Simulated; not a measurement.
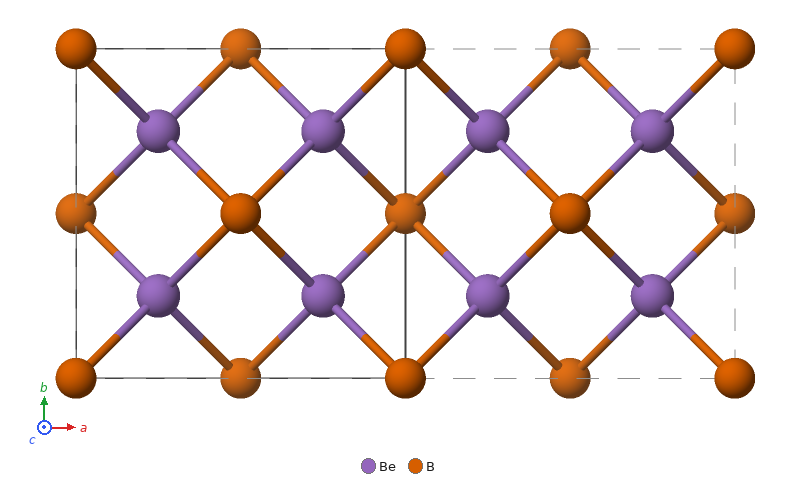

We look at a ball-and-stick model of the crystal along the c axis. One conventional unit cell is drawn solid; the view covers 2×1×2 cells.

The cell is given by a = 4.748 Å, b = 4.748 Å, c = 4.748 Å, α = 90.00°, β = 90.00°, γ = 90.00°.

Sticks mark B–Be up to 2.34 Å (cut-off distances).

The composition is Be2B.

**To which lattice type does it belong?**

Face-centred cubic.

**What are the neighbours of B?**

Eight Be in a cubic arrangement at about 2.1 Å.

**How many neighbours does Be have, and of what kind?**

Each Be has four B in a tetrahedral arrangement at about 2.1 Å.

**Does the bonding give isolated units, chains, sheets or a framework?**

The bonds build a three-dimensional framework.

The model was built from a structure as deposited in the Crystallography Open Database. The cell was then strained or its atoms displaced on purpose. It went into a calculation with the program.

At this level of theory the cell isn't at rest (stretched, at -15 GPa), so its distances can differ from those at equilibrium, the more so the softer the solid.

Run time: the PBEsol single point behind this (3 atoms in its input) took 1.3 s (wall time) on one thread (processor not recorded). Command: `dft run input.yaml --threads 1 --pin off --max-ram 1331MiB --backend cpu --events-out ev --progress --plain --runs-dir out`. The program was a development build.
